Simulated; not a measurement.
Consider GaNi.

Input file:

```
crystal:
  lattice:
    - [2.7578141333, 0.0, 0.0]
    - [0.0, 2.7578141333, 0.0]
    - [0.0, 0.0, 2.7578141333]
  atoms:
    - { symbol: Ga, position: [0.0, 0.0, 0.0] }
    - { symbol: Ni, position: [0.5, 0.5, 0.5] }
basis:
  ecutwfc: 500
kpoints:
  mp_grid: { grid: [14, 14, 14] }
hamiltonian:
  xc: r2scan
scf:
  occupations: { method: gaussian, width: 0.1 }
output:
  forces: true
  stress: true
  eigenvalues: true
  write_density: true
  write_potential: true
  elf: true
  volumetric_format: npy
```

Run with:

```sh
dft run input.yaml --threads 1 --pin off --max-ram 2560MiB --backend cpu --events-out ev --progress --plain --runs-dir out
```

Below, planes, directions and counts refer to the conventional cell (a = 2.76 Å, b = 2.76 Å, c = 2.76 Å, α = 90.00°, β = 90.00°, γ = 90.00°).

Space group Pm-3m; changed on purpose from its base cell (volume × 0.88); computed pressure about 31 GPa in this cell; computed without spin polarisation.

Method: DFT r2SCAN, scalar-relativistic, plane waves, PAW.

### What will maps of the electron localisation function show?

Ga–Ni (2.39 Å): the ELF is about 0.30 at the midpoint (no localised pair shows between them).

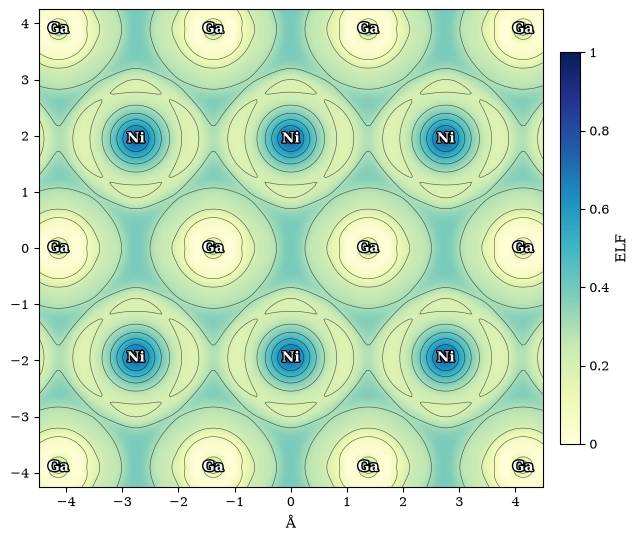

Computed electron localisation function on the (110) plane of the conventional cell. 

Core electrons are frozen (PAW), and the valence fields are smoothed inside the atomic spheres.

The r2SCAN single point behind this (2 atoms in its input) took 12 s (wall time) on one thread of virtual AMD Turin (Zen 5), with a peak memory of 0.47 GiB. The host was shared, and the program was a development build.
